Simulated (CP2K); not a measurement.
**Au: 6 runs along one coordinate**

System: Au (Im-3m, 1 atom in the cell).
Method: Kohn-Sham DFT of a periodic cell, LDA, GTH-PADE with UZH-TZVP basis, no spin polarisation (CP2K 2026.2).

The 6 runs differ only in the geometry, by an even scaling of the cell at fixed fractional positions. The structure derives from a Materials Project entry.

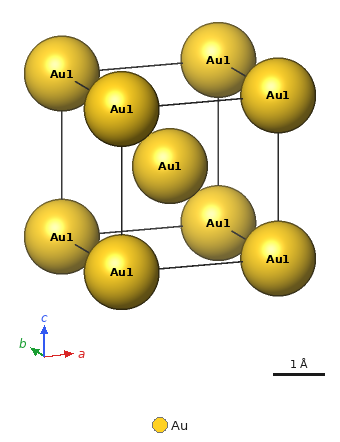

Figure 1. The structure of run 4 (spheres-only view of the cell 2 times as large as that of the calculation, set on its symmetry axes, seen slightly off an axis; atoms are numbered from 1 in the order of the input). An atom can appear more than once, as a periodic image.

## Input of run 4
```
&GLOBAL
  PROJECT au_eos
  RUN_TYPE ENERGY_FORCE
  PRINT_LEVEL LOW
&END GLOBAL
&FORCE_EVAL
  METHOD QS
  STRESS_TENSOR ANALYTICAL
  &DFT
    BASIS_SET_FILE_NAME BASIS_MOLOPT_UZH
    POTENTIAL_FILE_NAME GTH_POTENTIALS
    WFN_RESTART_FILE_NAME previous-RESTART.kp
    &MGRID
      CUTOFF 500
      REL_CUTOFF 60
      NGRIDS 5
    &END MGRID
    &QS
      METHOD GPW
      EPS_DEFAULT 1.0E-10
    &END QS
    &KPOINTS
      SCHEME MONKHORST-PACK 11 11 11
      GAMMA_CENTERED T
      SYMMETRY T
      SYMMETRY_BACKEND SPGLIB
    &END KPOINTS
    &SCF
      SCF_GUESS RESTART
      EPS_SCF 1.0E-6
      MAX_SCF 100
      ADDED_MOS 11
      CHOLESKY OFF
      EPS_EIGVAL 1.0E-7
      &DIAGONALIZATION ON
        ALGORITHM STANDARD
      &END DIAGONALIZATION
      &MIXING ON
        METHOD BROYDEN_MIXING
        ALPHA 0.4
        BETA 1.5
        NBUFFER 8
      &END MIXING
      &SMEAR ON
        METHOD FERMI_DIRAC
        ELECTRONIC_TEMPERATURE [K] 580.226
      &END SMEAR
    &END SCF
    &XC
      &XC_FUNCTIONAL
        &LDA_X
        &END LDA_X
        &LDA_C_PW
        &END LDA_C_PW
      &END XC_FUNCTIONAL
    &END XC
    &PRINT
      &KPOINTS ON
      &END KPOINTS
      &MULLIKEN ON
      &END MULLIKEN
      &MO ON
        ENERGIES T
        OCCUPATION_NUMBERS T
        &EACH
          QS_SCF 0
        &END EACH
        ADD_LAST NUMERIC
      &END MO
    &END PRINT
  &END DFT
  &SUBSYS
    &CELL
      A 2.8894844261 0.0000000000 0.0000000000
      B -0.9631614754 2.7242320425 0.0000000000
      C -0.9631614754 -1.3621160213 2.3592541546
      PERIODIC XYZ
    &END CELL
    &COORD
      SCALED
      Au  0.0000000000 0.0000000000 0.0000000000
    &END COORD
    &KIND Au
      BASIS_SET TZVP-MOLOPT-PBE-GTH-q11
      POTENTIAL GTH-PADE-q11
    &END KIND
    &PRINT
      &ATOMIC_COORDINATES ON
      &END ATOMIC_COORDINATES
      &CELL ON
      &END CELL
      &SYMMETRY ON
      &END SYMMETRY
    &END PRINT
  &END SUBSYS
  &PRINT
    &FORCES ON
    &END FORCES
    &STRESS_TENSOR ON
    &END STRESS_TENSOR
  &END PRINT
&END FORCE_EVAL
```

Command:
```bash
OMP_NUM_THREADS=1 cp2k.psmp -i au_eos.inp -o au_eos.out
```

Run 2 differs from it as follows:
```diff
-      A 2.8894844261 0.0000000000 0.0000000000
-      B -0.9631614754 2.7242320425 0.0000000000
-      C -0.9631614754 -1.3621160213 2.3592541546
+      A 2.8316791635 0.0000000000 0.0000000000
+      B -0.9438930545 2.6697327182 0.0000000000
+      C -0.9438930545 -1.3348663591 2.3120563553
```

## Results, with one run withheld

```tsv
run	volume per atom (Å³)	free energy per atom, from the lowest run given (meV)	pressure (GPa)
1	17.115	0.00	0.33
2	17.479	?	?
3	17.843	14.35	−6.32
4	18.571	54.99	−11.32
5	18.935	83.06	−13.33
6	19.299	115.37	−15.06
```

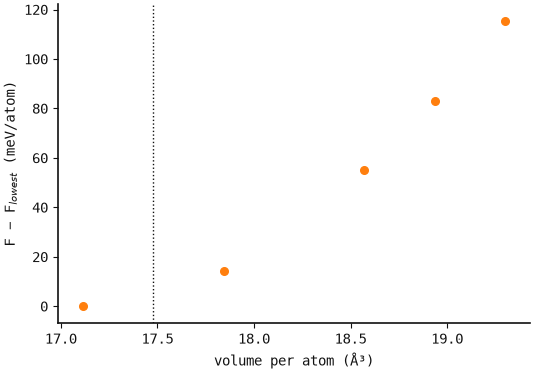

Figure 2. Free energy per atom of the runs given; the dotted line marks run 2.

Estimate the energy of run 2 from the others.

A cubic polynomial in V^(−2/3) (the Birch–Murnaghan form), fitted to the 5 runs given, misses them by under 0.01 meV per atom. With x = V^(−2/3) − 0.14387 Å⁻², it reads F = 38.76 − 11679 x + 8.4629e+05 x² + 4.9811e+06 x³ (meV per atom). At run 2 it gives 3.41 meV per atom, and the run itself gives 3.40. The slope of the fit gives a pressure −dF/dV of −3.24 GPa there, and the run prints −3.24 GPa. The fit has its minimum at 17.146 Å³ per atom, where V d²F/dV² gives 177 GPa: the bulk modulus at this level, since symmetry fixes the shape and the positions.

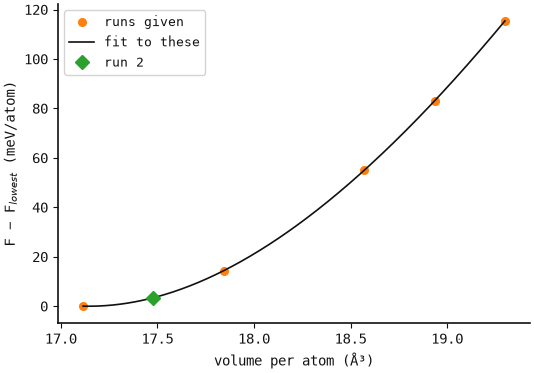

Figure 3. The fit and the withheld run.

## Some lines of the output (run 2)
```
[...]
 CELL| Volume [angstrom^3]:                                            17.478745
 CELL_REF| Volume [angstrom^3]:                                        17.478745
                        Smear method:                                FERMI_DIRAC
  Step     Update method      Time    Convergence         Total energy    Change
  Fermi energy:                                                 0.34777114315270
  Total energy:                                               -33.30342516544112
  Total energy (extrapolated to T->0):                        -33.30331812027177
 MO| E(Fermi):            0.347771 a.u.          9.463334 eV
```

Notes: Spin–orbit coupling is left out, which matters for Au.

Run times: 6 timed runs behind this (LDA single point) took 2.2 to 2.9 min of wall time each (median 2.4 min), on one thread of Arm Neoverse N1. The hosts were shared with other jobs, which can slow a run.
